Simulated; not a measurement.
## C: single-point calculation

The run: single-point calculation of C (slab, 12 atoms in the cell). Method and program: DFT LDA, scalar-relativistic, plane waves, PAW, PAW set soft_1, no spin polarisation.

The structure derives from a Materials Project entry. Figures and captions count atoms from 1; the log counts them from 0 in places.

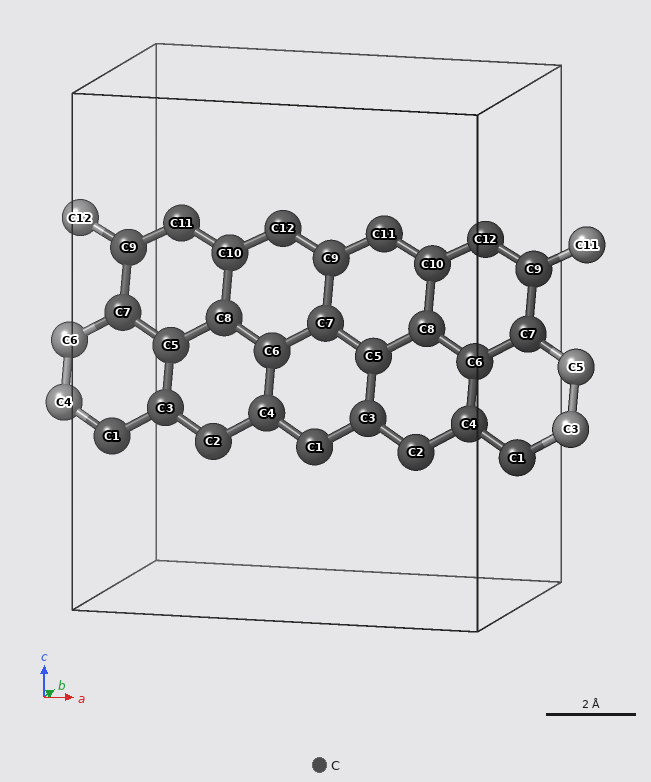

Fig. 1: The input geometry (ball-and-stick view of the 2 repeat of the cell, with the vacuum cut short, seen slightly off an axis; neighbours outside the cell are drawn fainter; atoms are numbered from 1 in the order of the input).

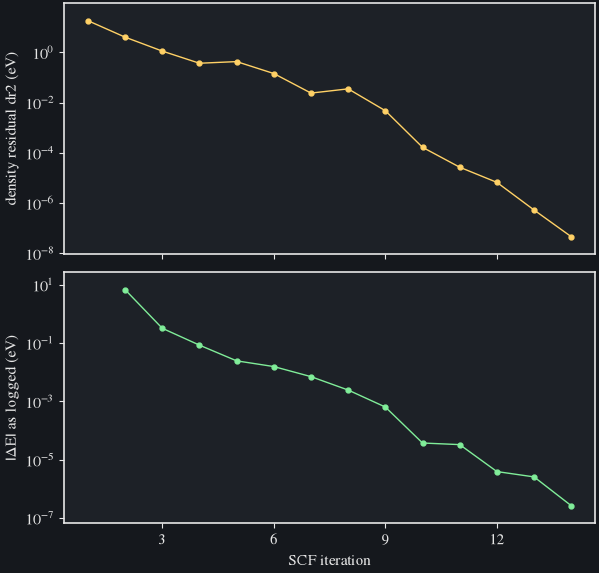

Fig. 2: Convergence of the self-consistent field: density residual dr2 and size of the energy change against the SCF iteration. The residual falls almost steadily, with no more than small rises.

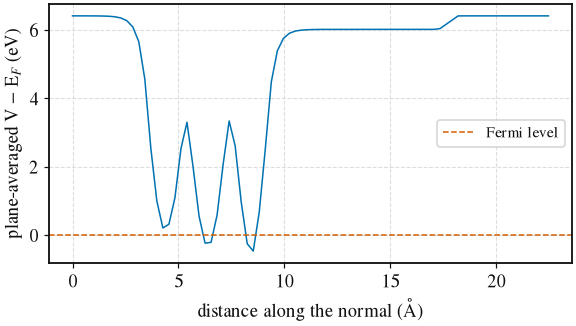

Fig. 3: Plane average of the electrostatic potential energy of an electron across the cell, from the Fermi level. The vacuum level lies 6.02 eV above the Fermi level on the upper side and 6.41 eV on the lower.

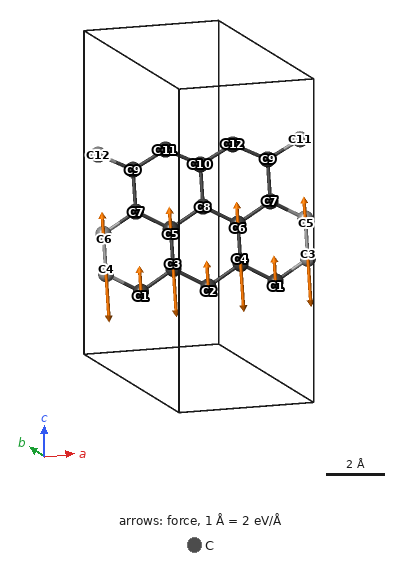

Fig. 4: Forces on the atoms as orange arrows (ball-and-stick view of the cell of the calculation, with the vacuum cut short, seen slightly off an axis; neighbours outside the cell are drawn fainter; atoms are numbered from 1 in the order of the input); the smallest are left out. The largest act on C3, C4 (3.40 eV/Å); C1, C2 (1.83 eV/Å); C5, C6 (1.55 eV/Å). The geometry is not a stationary point of this energy.

The input that produced these results follows, with the program's output.

Input:
```yaml
crystal:
  lattice:
    - [4.8889075235, 0.0, 0.0]
    - [-1.2222268809, 8.7842777898, 0.0]
    - [0.0, 0.0, 22.747299925]
  atoms:
    - { symbol: C, position: [0.0193593843, 0.077437537, 0.1758450459] }
    - { symbol: C, position: [0.5193593842, 0.077437537, 0.1758450459] }
    - { symbol: C, position: [0.2741992303, 0.0967969212, 0.2059521363] }
    - { symbol: C, position: [0.7741992303, 0.0967969212, 0.2059521363] }
    - { symbol: C, position: [0.2838789224, 0.1355156897, 0.2661663168] }
    - { symbol: C, position: [0.7838789224, 0.1355156897, 0.2661663168] }
    - { symbol: C, position: [0.0386178296, 0.1544718076, 0.2954947895] }
    - { symbol: C, position: [0.5386178296, 0.1544718076, 0.2954947895] }
    - { symbol: C, position: [0.0488209147, 0.1952857701, 0.3583563417] }
    - { symbol: C, position: [0.5488209147, 0.1952857701, 0.3583563417] }
    - { symbol: C, position: [0.303107991, 0.212432538, 0.3845423393] }
    - { symbol: C, position: [0.803107991, 0.212432538, 0.3845423393] }
basis:
  ecutwfc: 420
kpoints:
  mp_grid: { grid: [6, 3, 1] }
hamiltonian:
  xc: lda
  pseudopotentials: { kind: paw, paw: { folder: soft_1 } }
scf:
  occupations: { method: gaussian, width: 0.1 }
output:
  forces: true
  eigenvalues: true
efield:
  axis: 3
  dipole_correction: true
  ramp_width: 0.04
```

Command:
```bash
dft run input.yaml --threads 1 --pin off --max-ram 3072MiB --backend cpu --events-out ev --progress --plain --runs-dir out
```

What the program printed:
```
Warning: [file] the record states the generating functional pbe (its physics header spells it `PBE`), which answers neither for hamiltonian.xc's functional nor for the lda family's — results may be inconsistent (PPs are generated against a specific XC)
Engine: dft, aarch64-unknown-linux-gnu
Pseudopotentials: kind: paw
Pseudopotential: C, paw, valence charge 4, recommended cutoff 420 eV (normal), [file]
Functional definition: SPW92
  exchange = slater_x
  correlation = pw_c
Crystal: 12 atoms, lattice volume = 976.895 Å³
Basis set: ecut = 420 eV, 19053 PW (Γ)
Bands: 36, of which v1, the nominal top of the filled ones, is band 24 counted from 1 (23 counted from 0)
Symmetry: 2 space group operations
Space group: Cm (ITA 8), of the structure as read, at distance tolerance 9.9e-5 Å
k-points: 10 of 18 (time reversal used)
Non-local potential: C, projectors of the file, l = 0: 2, l = 1: 2, l = 2: 1
PAW form: soft (Blöchl's): semilocal exchange-correlation on the pseudo side does not see the compensation charge
PAW frozen core: C, regenerated for the run's functional, and the local potential with it (the file was generated under x = pbe(κ = 0.804, μ = 0.2195149727645171), c = pbe(β = 0.06672455060314922))
PAW one-centre angular grid: C, 110 points (default); XC on 64 Gauss nodes
Initial density: superposition of atomic densities (neutral atoms: chi_scale 0, normalization atom)
Initial wavefunctions: pseudopotential atomic-orbital guess
Functional: x = slater, c = lda
SCF iter   1: F=—  HF=-2908.756350 eV  |F-HF|=—  |Δ(HF+E_count)|=         —  Δρ=4.28e-2  dr2=1.82e1  ethr=3.10e-3  p=0.000 e·Å  D=1.45e-7 V/Å  ΔV_dip=-0.00 eV  dr2_dipole=4.44e-1  V_vac-E_F(+/−)=8.83/8.83 eV  ⟨swp⟩=10.2  Hψ=2240  notcnv=0  defer=25
efield: sawtooth ramp at fractional position 0.7602 (placed from the atoms, in the widest stretch of the axis that holds none; the zero of the levels goes with the place), width 0.0400; the density the first Hamiltonian is built on has a dipole p = 0.000 e·Å; the dipole correction subtracts the counter field D = 1.45e-7 V/Å, which shifts the + side's vacuum level by -0.00 eV against the − side's; the planar-averaged density in the ramp window peaks in size at 2.1e-7 e/Å³
preconditioner: auto → LDOS  [insulator: Δε(μ)=0.127 eV  Ē_g=13.482 eV  σ=0.100 eV  W_gap=0.63  n_scr=76 (ndim 8)  ℏωp=8.0 eV  f_vac=0.796  D(μ)=10.13/eV (n_scr^D=32)  ε∞_Penn≈1.4  β→1.0]
SCF iter   2: F=—  HF=-2901.986853 eV  |F-HF|=—  |Δ(HF+E_count)|=    6.77e0  Δρ=1.37e-2  dr2=4.02e0  ethr=3.10e-3  p=0.108 e·Å  D=2.01e-2 V/Å  ΔV_dip=-0.46 eV  dr2_dipole=3.17e-1  V_vac-E_F(+/−)=6.65/7.11 eV  ⟨swp⟩=5.5  Hψ=1205  notcnv=0  defer=40
SCF iter   3: F=—  HF=-2901.666275 eV  |F-HF|=—  |Δ(HF+E_count)|=   3.21e-1  Δρ=5.16e-3  dr2=1.12e0  ethr=3.10e-3  p=0.067 e·Å  D=1.24e-2 V/Å  ΔV_dip=-0.28 eV  dr2_dipole=1.30e-1  V_vac-E_F(+/−)=6.70/6.98 eV  ⟨swp⟩=3.8  Hψ=756  notcnv=0  defer=38
SCF iter   4: F=—  HF=-2901.581513 eV  |F-HF|=—  |Δ(HF+E_count)|=   8.48e-2  Δρ=3.78e-3  dr2=3.67e-1  ethr=2.33e-3  p=0.095 e·Å  D=1.75e-2 V/Å  ΔV_dip=-0.40 eV  dr2_dipole=4.42e-2  V_vac-E_F(+/−)=6.36/6.76 eV  ⟨swp⟩=2.7  Hψ=402  notcnv=0  defer=37
SCF iter   5: F=—  HF=-2901.557053 eV  |F-HF|=—  |Δ(HF+E_count)|=   2.45e-2  Δρ=3.45e-3  dr2=4.27e-1  ethr=7.65e-4  p=0.098 e·Å  D=1.82e-2 V/Å  ΔV_dip=-0.41 eV  dr2_dipole=6.87e-2  V_vac-E_F(+/−)=6.16/6.58 eV  ⟨swp⟩=3.3  Hψ=504  notcnv=0  defer=34
SCF iter   6: F=—  HF=-2901.541464 eV  |F-HF|=—  |Δ(HF+E_count)|=   1.56e-2  Δρ=2.06e-3  dr2=1.43e-1  ethr=7.65e-4  p=0.095 e·Å  D=1.77e-2 V/Å  ΔV_dip=-0.40 eV  dr2_dipole=2.39e-2  V_vac-E_F(+/−)=6.04/6.45 eV  ⟨swp⟩=2.4  Hψ=369  notcnv=0  defer=35
SCF iter   7: F=—  HF=-2901.534421 eV  |F-HF|=—  |Δ(HF+E_count)|=   7.04e-3  Δρ=1.06e-3  dr2=2.38e-2  ethr=2.97e-4  p=0.092 e·Å  D=1.70e-2 V/Å  ΔV_dip=-0.39 eV  dr2_dipole=2.23e-3  V_vac-E_F(+/−)=5.99/6.38 eV  ⟨swp⟩=2.4  Hψ=481  notcnv=0  defer=35
SCF iter   8: F=—  HF=-2901.531985 eV  |F-HF|=—  |Δ(HF+E_count)|=   2.44e-3  Δρ=9.29e-4  dr2=3.51e-2  ethr=4.95e-5  p=0.090 e·Å  D=1.68e-2 V/Å  ΔV_dip=-0.38 eV  dr2_dipole=6.96e-3  V_vac-E_F(+/−)=5.99/6.37 eV  ⟨swp⟩=2.6  Hψ=574  notcnv=0  defer=35
SCF iter   9: F=—  HF=-2901.531347 eV  |F-HF|=—  |Δ(HF+E_count)|=   6.38e-4  Δρ=3.84e-4  dr2=4.72e-3  ethr=4.95e-5  p=0.093 e·Å  D=1.72e-2 V/Å  ΔV_dip=-0.39 eV  dr2_dipole=8.11e-4  V_vac-E_F(+/−)=5.99/6.38 eV  ⟨swp⟩=1.0  Hψ=353  notcnv=0  defer=35
SCF iter  10: F=—  HF=-2901.531384 eV  |F-HF|=—  |Δ(HF+E_count)|=   3.72e-5  Δρ=1.08e-4  dr2=1.65e-4  ethr=9.83e-6  p=0.094 e·Å  D=1.74e-2 V/Å  ΔV_dip=-0.40 eV  dr2_dipole=6.15e-6  V_vac-E_F(+/−)=6.00/6.40 eV  ⟨swp⟩=1.0  Hψ=325  notcnv=0  defer=35
SCF iter  11: F=—  HF=-2901.531417 eV  |F-HF|=—  |Δ(HF+E_count)|=   3.28e-5  Δρ=4.46e-5  dr2=2.66e-5  ethr=3.44e-7  p=0.094 e·Å  D=1.74e-2 V/Å  ΔV_dip=-0.40 eV  dr2_dipole=2.59e-6  V_vac-E_F(+/−)=6.01/6.41 eV  ⟨swp⟩=2.5  Hψ=546  notcnv=0  defer=35
SCF iter  12: F=—  HF=-2901.531413 eV  |F-HF|=—  |Δ(HF+E_count)|=   3.90e-6  Δρ=1.97e-5  dr2=6.63e-6  ethr=5.55e-8  p=0.094 e·Å  D=1.74e-2 V/Å  ΔV_dip=-0.40 eV  dr2_dipole=6.50e-7  V_vac-E_F(+/−)=6.01/6.41 eV  ⟨swp⟩=2.4  Hψ=527  notcnv=0  defer=35
SCF iter  13: F=—  HF=-2901.531415 eV  |F-HF|=—  |Δ(HF+E_count)|=   2.56e-6  Δρ=4.39e-6  dr2=5.25e-7  ethr=1.38e-8  p=0.094 e·Å  D=1.74e-2 V/Å  ΔV_dip=-0.40 eV  dr2_dipole=7.01e-8  V_vac-E_F(+/−)=6.02/6.41 eV  ⟨swp⟩=1.1  Hψ=326  notcnv=0  defer=35
SCF iter  14: F=-2901.531416 eV  HF=-2901.531416 eV  |F-HF|=6.46e-9  |Δ(HF+E_count)|=   2.63e-7  Δρ=1.52e-6  dr2=4.55e-8  ethr=2.08e-10  p=0.094 e·Å  D=1.74e-2 V/Å  ΔV_dip=-0.40 eV  dr2_dipole=4.83e-9  V_vac-E_F(+/−)=6.02/6.41 eV  ⟨swp⟩=28.9  Hψ=3171  notcnv=0
SCF 1 converged in 14 iterations: F = -2901.531416 eV  dr2 = 4.55e-8
  greatest PAW one-centre occupation: 0.694 electrons in one spin orbital (limit 2), on the C atom at site 11 (counted from 0), in its partial waves of l = 0
SCF converged after 14 iterations
Free energy (F): -2901.531416 eV
Harris-Foulkes:  -2901.531416 eV  (|F-HF|=6.46e-9)
Internal energy: -2901.471379 eV  (E = F + TS)
E sigma→0 (E₀):  -2901.501397 eV
Entropy (-TS):   -0.060037 eV (-5.003 meV/atom)
Fermi energy:    -4.728053 eV
Dipole field:    D = 0.017399 V/Å  (p = 0.093930 e·Å, saw-weighted, corrected)
Work function:   Φ+ = 6.0166 eV   Φ− = 6.4124 eV
Levels:          The Fermi level and band energies are counted from a zero that moves with the ramp; work functions are not
--- Per-component energies (eV) ---
  E_band       = -614.591162
  E_kinetic    = 1043.107855
  E_local      = -15984.306891  (includes V_loc(G=0)·N_el)
  E_nonlocal   = 300.314303
  E_hartree    = 7403.013956
  E_xc         = -548.559137
  E_vxc        = -677.559243  (∫ρ·V_xc dr)
  E_paw        = -1109.872564  (= ΣΔE_a)
  E_vpaw       = -102.165003  (= ΣTr[D̂ρ^β])
  E_aug_tail   = 0.000152  (compensation charges beyond the density's cutoff)
  E_efield     = 0.000817  (sawtooth field / dipole correction)
  E_vefield    = -0.014814  (∫n·V_field dr)
  E_ewald      = 5994.076140
  E_core_change = 0.753990  (= ΣΔE_core)
  E_smearing   = -0.060037  (= −TS)
  E_closure    = 0.000000  (closes the sum)
  Σ components = -2901.531416   (vs F -2901.531416, Δ=0.00e0)
--- Forces (eV/Å), atoms counted from 1 ---
  atom   1  C      0.00001597     0.43553196     1.77864846
  atom   2  C      0.00001597     0.43553196     1.77864846
  atom   3  C     -0.00001649    -0.81794780    -3.29780921
  atom   4  C     -0.00001649    -0.81794780    -3.29780921
  atom   5  C     -0.00001447     0.37940648     1.50692959
  atom   6  C     -0.00001447     0.37940648     1.50692959
  atom   7  C     -0.00000654     0.00180371     0.01043539
  atom   8  C     -0.00000654     0.00180371     0.01043539
  atom   9  C      0.00013749    -0.00018496    -0.01108060
  atom  10  C      0.00013749    -0.00018496    -0.01108060
  atom  11  C     -0.00012217     0.00134869     0.01328865
  atom  12  C     -0.00012217     0.00134869     0.01328865
  max |Σ_I F_I| component: 8.25e-4 eV/Å
--- Band table (eV; the first three rows and the last of 10) ---
  k-point 0: bands = ["-23.4361", "-21.7154", "-19.2708", "-19.2171", "-19.1724", "-17.5879", "-17.4112", "-15.5159", "-15.5139", "-15.0037", "-11.9817", "-11.8270", "-11.6178", "-10.9337", "-10.7799", "-9.8696", "-9.5722", "-8.0501", "-7.8176", "-6.9372", "-6.8752", "-5.1364", "-5.0970", "-4.9641", "-4.2621", "-4.1505", "-3.8646", "-2.3785", "-1.8987", "-0.8482", "-0.3125", "0.8214", "1.3007", "1.6618", "1.8573", "1.9016"]
  k-point 1: bands = ["-23.4362", "-21.7154", "-19.2708", "-19.2170", "-19.1724", "-17.5879", "-17.4112", "-15.5158", "-15.5138", "-15.0038", "-11.9817", "-11.8269", "-11.6179", "-10.9338", "-10.7799", "-9.8697", "-9.5723", "-8.0501", "-7.8177", "-6.9372", "-6.8752", "-5.1363", "-5.0968", "-4.9641", "-4.2621", "-4.1498", "-3.8646", "-2.3785", "-1.8987", "-0.8506", "-0.0406", "0.8186", "1.0952", "1.5072", "1.6801", "2.0368"]
  k-point 2: bands = ["-23.3139", "-21.5975", "-20.4393", "-19.1645", "-18.8809", "-17.5894", "-16.6428", "-16.1171", "-14.9160", "-14.2191", "-12.6302", "-11.4671", "-11.2800", "-11.2667", "-10.9222", "-10.0488", "-9.7207", "-8.5338", "-8.0875", "-7.6658", "-6.7144", "-5.2146", "-5.0068", "-4.8006", "-4.3723", "-4.2001", "-3.9512", "-2.0698", "-0.8959", "-0.5547", "-0.1402", "0.9992", "1.4721", "1.7625", "2.0251", "2.0722"]
  k-point 9: bands = ["-22.3418", "-22.3418", "-20.6617", "-20.6617", "-18.3173", "-18.3173", "-14.6955", "-14.6955", "-13.6816", "-13.6816", "-12.8821", "-12.8821", "-11.2864", "-11.2863", "-10.6682", "-10.6681", "-10.2829", "-10.2828", "-8.5612", "-8.5612", "-6.4697", "-6.4696", "-4.7821", "-4.7820", "-4.6845", "-4.6844", "-1.7651", "-1.7650", "0.9327", "0.9389", "1.3080", "1.6461", "2.1273", "2.4222", "2.7578", "2.7970"]
```

Results in brief:

- outcome: converged
- electrons treated: 48
- free energy: −2901.5314 eV
- vacuum level above the Fermi level, top face: 6.02 eV
- vacuum level above the Fermi level, bottom face: 6.41 eV
- Fermi energy: −4.728 eV
- gap on the k-point mesh: 0.10 eV
- vacuum level above the Fermi level (upper face): 6.02 eV
- largest force (length of the vector): 3.398 eV/Å
- hardware: 1 thread of Arm Neoverse N1, 98 GiB of memory available, shared host
- wall time: 76 s
- peak memory: 0.74 GiB

Remarks:

The program warns: the PAW datasets were made with another functional.
